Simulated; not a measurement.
Input file:

```
crystal:
  lattice:
    - [4.4031742003, -4.4031742003, -4.4031742003]
    - [-4.4031742003, -4.4031742003, 4.4031742003]
    - [-4.4031742003, 4.4031742003, -4.4031742003]
  atoms:
    - { symbol: Al, position: [0.25, 0.25, 0.5] }
    - { symbol: Al, position: [0.25, 0.5, 0.25] }
    - { symbol: Al, position: [0.25, 0.75, 0.0] }
    - { symbol: Al, position: [0.0, 0.25, 0.75] }
    - { symbol: Al, position: [0.25, 0.0, 0.75] }
    - { symbol: Al, position: [0.0, 0.5, 0.5] }
    - { symbol: Al, position: [0.0, 0.75, 0.25] }
    - { symbol: Al, position: [0.75, 0.25, 0.0] }
    - { symbol: Al, position: [1.0, 1.0, 1.0] }
    - { symbol: Al, position: [0.75, 0.5, 0.75] }
    - { symbol: Al, position: [0.75, 0.75, 0.5] }
    - { symbol: Al, position: [0.5, 0.25, 0.25] }
    - { symbol: Al, position: [0.75, 0.0, 0.25] }
    - { symbol: Al, position: [0.5, 0.5, 0.0] }
    - { symbol: Al, position: [0.5, 0.75, 0.75] }
    - { symbol: Al, position: [0.5, 0.0, 0.5] }
    - { symbol: Bi, position: [-0.25, 0.0, 0.0] }
    - { symbol: "N", position: [0.0, 0.5, 0.25] }
    - { symbol: "N", position: [0.0, 0.75, 0.0] }
    - { symbol: "N", position: [0.75, 0.25, 0.75] }
    - { symbol: "N", position: [0.0, 0.0, 0.75] }
    - { symbol: "N", position: [0.75, 0.5, 0.5] }
    - { symbol: "N", position: [0.75, 0.75, 0.25] }
    - { symbol: "N", position: [0.5, 0.25, 0.0] }
    - { symbol: "N", position: [0.5, 0.5, 0.75] }
    - { symbol: "N", position: [0.5, 0.75, 0.5] }
    - { symbol: "N", position: [0.25, 0.25, 0.25] }
    - { symbol: "N", position: [0.5, 0.0, 0.25] }
    - { symbol: "N", position: [0.25, 0.5, 0.0] }
    - { symbol: "N", position: [0.25, 0.75, 0.75] }
    - { symbol: "N", position: [0.25, 0.0, 0.5] }
basis:
  ecutwfc: 420
  xc_grid: 2
kpoints:
  mp_grid: { grid: [2, 2, 2], shift: [0.5, 0.5, 0.5] }
hamiltonian:
  xc: pbe
scf:
  occupations: { method: gaussian, width: 0.02 }
output:
  forces: true
  stress: false
  eigenvalues: true
  write_density: true
  write_potential: true
  elf: true
  volumetric_format: npy
relax:
  adjacent_minimum: "off"
  f_tol: 0.02
  max_steps: 60
```

Command:

```sh
dft run input.yaml --threads 4 --pin off --max-ram 10240MiB --backend cpu --events-out ev --progress --plain --runs-dir out
```

The fields are those of the run's last geometry, not of the input's.

Computed without spin polarisation.

Computed with DFT PBE, scalar-relativistic, plane waves, PAW.

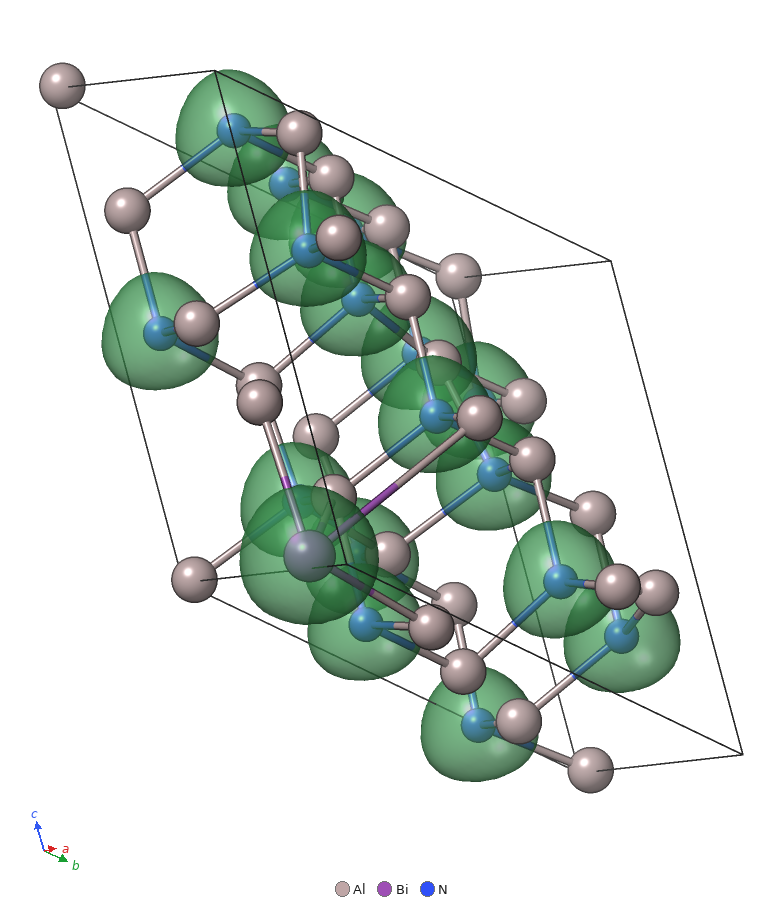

Al16BiN14 (cell with a defect). Isosurface of the valence charge density (pseudo) at 0.8 e/Å³ (green), seen at an oblique angle. Sticks mark near contacts.

Core electrons are frozen (PAW), and the valence fields are smoothed inside the atomic spheres.

Which contacts does the surface bridge?

Answer. At this value the density breaks into separate islands; it holds about 50 % of the electrons treated as valence (semicore included). It bridges none of the near contacts. It is pinched off along the sampled Al–N (1.85 Å), Al–Bi (2.42 Å), Al–N (1.89 Å) and Al–Bi (2.48 Å) contacts. On the grid the lowest density along these lines, outside the cores, is 0.6 e/Å³ (Al–N, 1.85 Å), 0.42 e/Å³ (Al–Bi, 2.42 Å), 0.56 e/Å³ (Al–N, 1.89 Å) and 0.38 e/Å³ (Al–Bi, 2.48 Å).

A run of the PBE relaxation behind this (31 atoms in its input) took 31 s (wall time) on 4 threads of Arm Neoverse V2, with a peak memory of 0.84 GiB. The host was shared, so the time is rough. The program was a development build.
